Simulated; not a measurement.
**Energy of EuO along an even scaling of the cell**

System: EuO (Fm-3m, 2 atoms in the cell).
Method: Kohn-Sham DFT of a periodic cell, PBE0, built-in PAW, spin-polarised.

The 7 runs differ only in the geometry, by an even scaling of the cell at fixed fractional positions. The structure derives from an entry of the Crystallography Open Database.

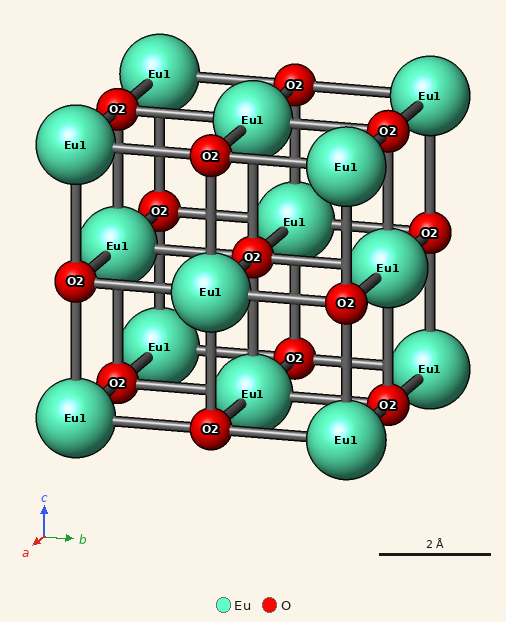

Figure 1. The structure of run 4 (ball-and-stick view of the cell 4 times as large as that of the calculation, set on its symmetry axes, seen slightly off an axis; atoms are numbered from 1 in the order of the input). An atom can appear more than once, as a periodic image.

### Input of run 4
```yaml
crystal:
  lattice:
    - [0.0, 2.57195, 2.57195]
    - [2.57195, 0.0, 2.57195]
    - [2.57195, 2.57195, 0.0]
  atoms:
    - { symbol: Eu, position: [0.0, 0.0, 0.0], spin: 7.0 }
    - { symbol: O, position: [0.5, 0.5, 0.5] }
hamiltonian:
  xc: pbe0
  pseudopotentials: { kind: paw }
magnetization:
  spin_polarized: true
kpoints:
  mp_grid: { grid: [6, 6, 6] }
scf:
  occupations: { method: fermi_dirac, width: 0.05 }
output:
  forces: true
  stress: true
  eigenvalues: true
```

Lattice vectors (Å) and fractional positions of run 4:
```
   0.000000    2.571950    2.571950
   2.571950    0.000000    2.571950
   2.571950    2.571950    0.000000
Eu  0.000000  0.000000  0.000000
O   0.500000  0.500000  0.500000
```

Run 2 differs from it as follows:
```diff
-    - [0.0, 2.57195, 2.57195]
-    - [2.57195, 0.0, 2.57195]
-    - [2.57195, 2.57195, 0.0]
+    - [0.0, 2.5371896578, 2.5371896578]
+    - [2.5371896578, 0.0, 2.5371896578]
+    - [2.5371896578, 2.5371896578, 0.0]
```

### Results, with one run withheld

| run | volume per atom (Å³) | free energy per atom, from the lowest run given (meV) | pressure (GPa) | gap on the mesh (eV) |
| --- | --- | --- | --- | --- |
| 1 | 15.992 | 13.03 | 5.40 | 0.58 |
| 2 | 16.333 | ? | ? | ? |
| 3 | 16.673 | 0.00 | 0.92 | 0.85 |
| 4 | 17.013 | 0.03 | −0.97 | 0.97 |
| 5 | 17.354 | 3.99 | −2.67 | 1.09 |
| 6 | 17.694 | 11.36 | −4.20 | 1.20 |
| 7 | 18.034 | 21.68 | −5.57 | 1.31 |

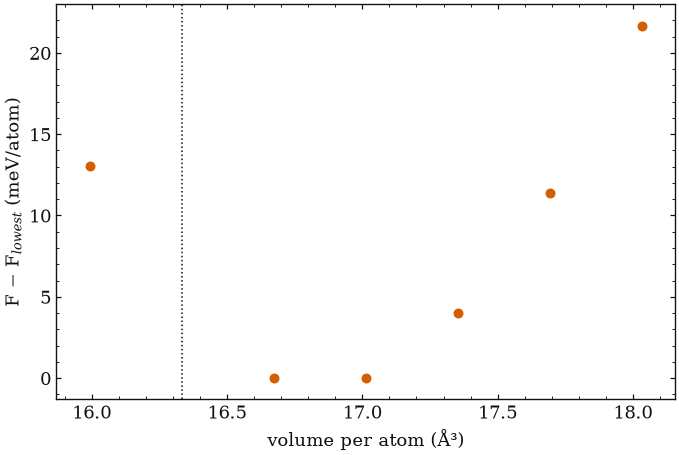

Figure 2. Free energy per atom of the runs given; the dotted line marks run 2.

Fit the runs given and predict run 2.

A cubic polynomial in V^(−2/3) (the Birch–Murnaghan form), fitted to the 6 runs given, misses them by at most 0.04 meV per atom. With x = V^(−2/3) − 0.15064 Å⁻², it reads F = 0.76055 − 1540.7 x + 4.7559e+05 x² + 7.5538e+05 x³ (meV per atom). At run 2 it gives 4.11 meV per atom, and the run itself gives 4.16. The slope of the fit gives a pressure −dF/dV of 3.03 GPa there, and the run prints 3.04 GPa. The fit has its minimum at 16.833 Å³ per atom, where V d²F/dV² gives 94 GPa: the bulk modulus at this level, since symmetry fixes the shape and the positions. The gap on the mesh goes, without turning, from 0.58 eV in run 1 to 1.31 eV in run 7; run 2 has 0.72 eV. These are gaps of this functional on this mesh, which can miss the band edges; they aren't the measured gap.

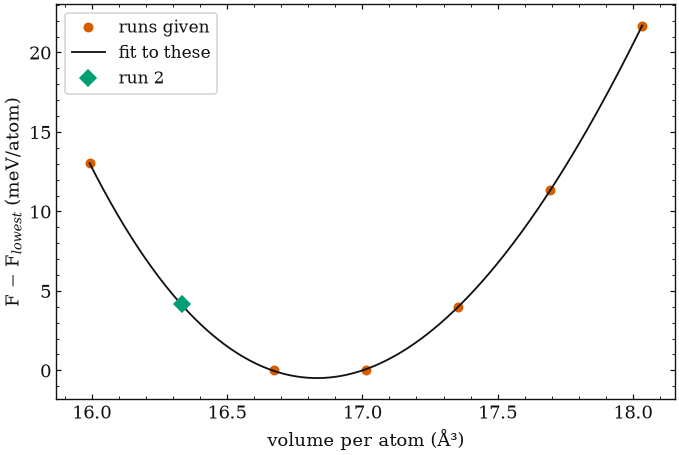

Figure 3. The fit and the withheld run.

### Output, shortened to warnings, some set-up lines, iterations and results (run 2)
```
Warning: output.stress: scf.convergence.dr2_threshold = 1e-7 eV (the SCF's general default) is looser than the 2e-10 eV advised for a printed stress (1e-10 eV for each atom of the cell: 2). What an SCF threshold leaves in a stress goes as its square root, and in the free energy as the threshold itself, and one threshold admits the most on a small cell: of the crystals measured, under no hybrid …
Warning: output.stress: scf.exx.energy_threshold = 1e-6 eV is looser than the 2e-8 eV advised for a stress under a hybrid functional (1e-8 eV for each atom of the cell: 2). Every SCF of the exchange loop can meet its threshold on dr2 while the loop round them stops early: no threshold on dr2 bounds what that leaves in the stress. Set scf.exx.energy_threshold to 2e-8 eV or tighter. The threshold …
Basis set: ecut = 420 eV, 609 PW (Γ), exchange–correlation on 48×48×48 points (8 copies of the dense FFT grid, shifted against one another)
Symmetry: 48 space group operations
k-points: 16 of 216
Initial density: superposition of atomic densities (chi_scale 0.1, normalization cell)
[...]
SCF iter   1: F=—  HF=-9335.880978 eV  |F-HF|=—  |Δ(HF+E_count)|=         —  Δρ=3.28e-1 (↑3.28e-1 ↓2.79e-1)  dr2=6.12e0  dr2_m=2.64e1  M=7.000 μB ∫|m|=7.180 μB  β_m=1.00  …
SCF iter   2: F=—  HF=-9328.485234 eV  |F-HF|=—  |Δ(HF+E_count)|=    7.40e0  Δρ=3.43e-2 (↑3.43e-2 ↓3.14e-2)  dr2=2.27e-1  dr2_m=2.00e-1  M=6.951 μB ∫|m|=7.155 μB  β_m=1.00  …
SCF iter   3: F=—  HF=-9331.130360 eV  |F-HF|=—  |Δ(HF+E_count)|=    2.65e0  Δρ=1.74e-2 (↑1.74e-2 ↓1.26e-2)  dr2=1.61e-1  dr2_m=8.84e-3  M=6.969 μB ∫|m|=7.168 μB  β_m=1.00  …
SCF iter   4: F=—  HF=-9333.999558 eV  |F-HF|=—  |Δ(HF+E_count)|=    2.87e0  Δρ=4.80e-2 (↑4.80e-2 ↓5.72e-3)  dr2=4.79e-1  dr2_m=1.99e-1  M=6.777 μB ∫|m|=6.966 μB  β_m=0.30  …
SCF iter   5: F=—  HF=-9335.610198 eV  |F-HF|=—  |Δ(HF+E_count)|=    1.61e0  Δρ=1.06e-2 (↑1.06e-2 ↓5.08e-3)  dr2=1.37e-2  dr2_m=1.42e-2  M=6.931 μB ∫|m|=7.116 μB  β_m=1.00  …
[... 64 lines ...]
SCF iter  10: F=-9337.488224 eV  HF=-9337.488224 eV  |F-HF|=2.30e-9  |Δ(HF+E_count)|=   1.23e-9  Δρ=1.75e-6 (↑1.22e-6 ↓1.75e-6)  dr2=2.55e-9  dr2_m=4.30e-11  M=7.000 μB …
SCF 8 converged in 10 iterations: F = -9337.488224 eV  dr2 = 2.55e-9
SCF iter   1: F=—  HF=-9337.488224 eV  |F-HF|=—  |Δ(HF+E_count)|=         —  Δρ=2.75e-6 (↑2.19e-6 ↓2.75e-6)  dr2=3.76e-9  dr2_m=8.06e-10  M=7.000 μB ∫|m|=7.173 μB  β_m=0.30  …
SCF iter   2: F=-9337.488224 eV  HF=-9337.488224 eV  |F-HF|=1.22e-10  |Δ(HF+E_count)|=   1.76e-9  Δρ=2.03e-6 (↑2.03e-6 ↓1.42e-6)  dr2=3.81e-10  dr2_m=8.03e-10  M=7.000 μB …
SCF 9 converged in 2 iterations: F = -9337.488224 eV  dr2 = 3.81e-10
  Residual-converged pass: ⟨swp⟩=2.7  Hψ=1003  notcnv=0  max |occ|·‖R‖ = 2.4e-6 eV (tolerance 2.4e-6 eV)  dr2=3.67e-10  dr2_m=7.96e-10  dr2_onsite=2.95e-10  max |Δocc| = 2.2e-16
hybrid outer 8: dexx = +2.790e-9 eV, tail = 3.70e-9 eV, Δε = 2.01e-4 eV (about 1.55e-4 eV left of the loop's levels), ΔF = 1.76e-25 eV/Å (tail 8.63e-26)
this state was not tested for a lower state beside it, because the functional holds exact exchange (a hybrid, or Hartree-Fock), whose exchange loop this test does not read (fock_operator); the stability check (scf.self_checks: high) cannot read this state: a pseudopotential is PAW: the check reads …
hybrid SCF converged: 8 outer / 46 inner (+19 warm-up), last move |dexx| = 2.79e-9 eV, tail = 3.70e-9 eV
Magnetization: 7.0000 μB (15.0000 up, 8.0000 down)
Absolute magnetization: 7.1733 μB (∫|ρ↑−ρ↓|, with the PAW one-centre terms)
Spin contamination: 0.0118 ħ² per cell (⟨S²⟩ above its minimum at these occupations)
Per-site moments (μB) at R_I (Å): [(6.761165678246793, 1.0465907338425), (-0.07358472905954301, 1.0465907338425)]
Free energy (F): -9337.488224 eV
Frozen-core exchange: fock
Harris-Foulkes:  -9337.488224 eV  (|F-HF|=1.22e-10)
Internal energy: -9337.488211 eV  (E = F + TS)
E sigma→0 (E₀):  -9337.488217 eV
Entropy (-TS):   -0.000014 eV (-0.007 meV/atom)
Fermi energy:    13.656210 eV
--- Per-component energies (eV) ---
  E_band       = 36.550058
  E_kinetic    = 527.650171
  E_local      = -1919.340114  (includes V_loc(G=0)·N_el)
  E_nonlocal   = 527.336738
  E_hartree    = 758.101315
  E_xc         = -194.759913
  E_vxc        = -230.577863  (∫ρ·V_xc dr)
  E_exx        = -81.304226  (= α·E_x^exact, valence–valence)
  E_paw        = -6525.773791  (= ΣΔE_a)
  E_vpaw       = -222.116158  (= ΣTr[D̂ρ^β])
  E_aug_tail   = 0.002422  (compensation charges beyond the density's cutoff)
  E_ewald      = -2429.631805
  E_core_change = 0.230994  (= ΣΔE_core)
  E_smearing   = -0.000014  (= −TS)
  E_closure    = 0.000000  (closes the sum)
  Σ components = -9337.488224   (vs F -9337.488224, Δ=0.00e0)
--- Forces (eV/Å), atoms counted from 1 ---
  atom   1  Eu     0.00000000     0.00000000     0.00000000
  atom   2  O      0.00000000     0.00000000    -0.00000000
  max |Σ_I F_I| component: 3.45e-25 eV/Å
--- Stress (GPa, compression-positive) ---
        3.040933       0.000000      -0.000000
       -0.000000       3.040933       0.000000
        0.000000       0.000000       3.040933
  P = ⅓ Tr σ = 3.0409 GPa (30.409 kbar)
```

Warnings of the run: no lower state was ruled out; the exchange loop's threshold is looser than advised for the stress; the SCF threshold is looser than advised for the printed stress. Points of doubt noted for this run: state may lie high.

Timing: 7 timed runs behind this (PBE0 single point; inputs of 2 atoms) needed 29 to 34 s of wall time each (median 32 s), on one NVIDIA H100 GPU, with 2 threads of AMD EPYC 7R13 (Zen 3). The hosts were shared, and the program was a development build.
